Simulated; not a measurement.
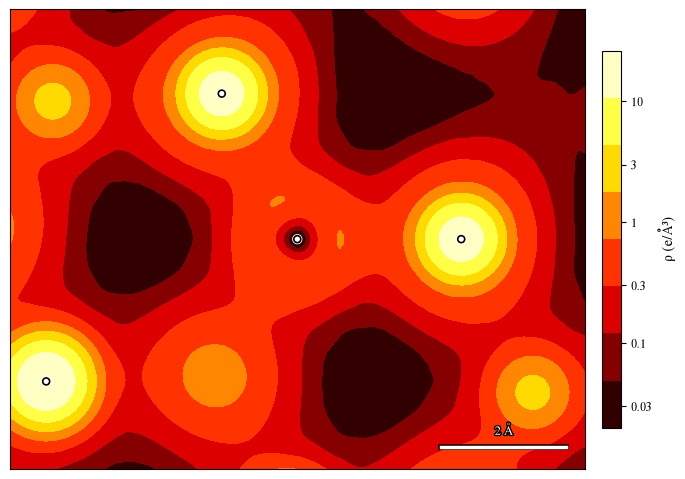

A point defect in CdTe, in a 54-site supercell (relaxed): valence pseudo-density, on a plane through the defect site (centre) and two of its neighbours; periodic copies of the defect may show near the edges. Circles mark nuclei.

Host space group F-43m; k mesh 1×1×1 (Γ alone, too coarse to place levels well against the band edges), Gaussian smearing of 0.05 eV; spin-polarised. The defect started at one place with small seeded moments; other sites and spin states weren't tried.

The calculation used DFT PBE, scalar-relativistic, plane waves, PAW.

Question: Which defect is it: P on a cadmium site, a cadmium vacancy or a tellurium vacancy?

Answer: P on a cadmium site: the site holds an atom whose density differs from that of its host twins. Counted by group (filled d shells left out), the cell holds 3 valence electrons more than the perfect one, and a moment of 1.0 μB.

Run times: 2.3 min (neutral defect) and 16 s (perfect supercell), on 8 threads of Arm Neoverse V1, with other jobs on the host.
